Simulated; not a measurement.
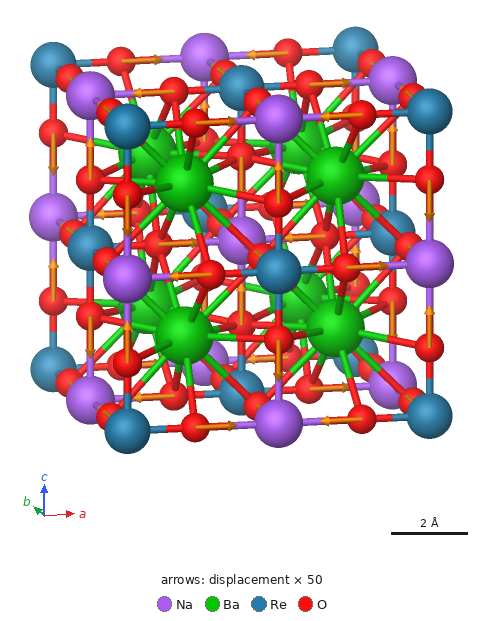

A relaxation of crystalline Ba₂NaReO₆ (set up in Fm-3m) (coarse preliminary run). The starting structure is drawn; orange arrows show the displacements (the part carried along by the change of the cell is left out), 50 times their true length.

Style: ball-and-stick. Shown: the conventional cell (4 times the calculation's cell), slightly off an axis. Lengths and directions refer to the drawn axes.

Method: DFT PBE+D3(BJ), scalar-relativistic, plane waves, PAW.

The input:
```yaml
crystal:
  lattice:
    - [0.0, 4.139, 4.139]
    - [4.139, 0.0, 4.139]
    - [4.139, 4.139, 0.0]
  atoms:
    - { symbol: Na, position: [0.5, 0.5, 0.5] }
    - { symbol: Ba, position: [0.25, 0.25, 0.25] }
    - { symbol: Ba, position: [0.75, 0.75, 0.75] }
    - { symbol: Re, position: [0.0, 0.0, 0.0] }
    - { symbol: O, position: [0.776, 0.224, 0.224] }
    - { symbol: O, position: [0.224, 0.776, 0.224] }
    - { symbol: O, position: [0.224, 0.776, 0.776] }
    - { symbol: O, position: [0.776, 0.224, 0.776] }
    - { symbol: O, position: [0.224, 0.224, 0.776] }
    - { symbol: O, position: [0.776, 0.776, 0.224] }
basis:
  ecutwfc: 420
kpoints:
  mp_grid: { grid: [4, 4, 4] }
hamiltonian:
  xc: pbe
  dispersion: d3bj
scf:
  occupations: { method: gaussian, width: 0.1 }
output:
  forces: true
  stress: true
  eigenvalues: true
relax:
  adjacent_minimum: "off"
  f_tol: 0.05
  max_steps: 70
  cell: { stress_tol: 0.5 }
```

Command:
```bash
dft run input.yaml --threads 2 --pin off --max-ram 5120MiB --backend cpu --events-out ev --progress --plain --runs-dir out
```

Q: Atoms of which element are displaced furthest, and by how much?

A: Oxygen: up to 0.024 Å, against 0.000 Å for barium.

Q: What did the optimiser do to the structure, and how much energy did it gain?

A: The largest moves relative to the cell, 0.024 Å, are those of O5, O6, O7, O8, O9 and O10. O9 goes along +c. Ba and Na and Re stay in place. The volume changes by +1.3 %, with a = b = c 8.278 → 8.314 Å (+0.4 %). Among the contacts that change: Re4–O10 1.854 → 1.886 Å, Ba2–Re4 3.584 → 3.600 Å, Na1–Ba2 3.584 → 3.600 Å, Na1–O10 2.285 → 2.271 Å. The space group stays Fm-3m (No. 225). Over 1 accepted move (2 points after the start) the energy falls by 11.2 meV per atom. Largest force component: 1.3 eV/Å at the start, 0.026 eV/Å at the end. Pressure: 4.71 GPa at the start and −0.27 GPa at the end. The SCF was repeated once at an unchanged geometry on a basis and grid sized afresh for the cell, which shifted the energy by 0.5 meV per atom at most.

The PBE+D3(BJ) cell relaxation behind this (10 atoms in its input) took 8.3 s of wall time on 2 threads of Arm Neoverse V1, with a peak memory of 0.47 GiB. The host was shared, and the program was a development build.
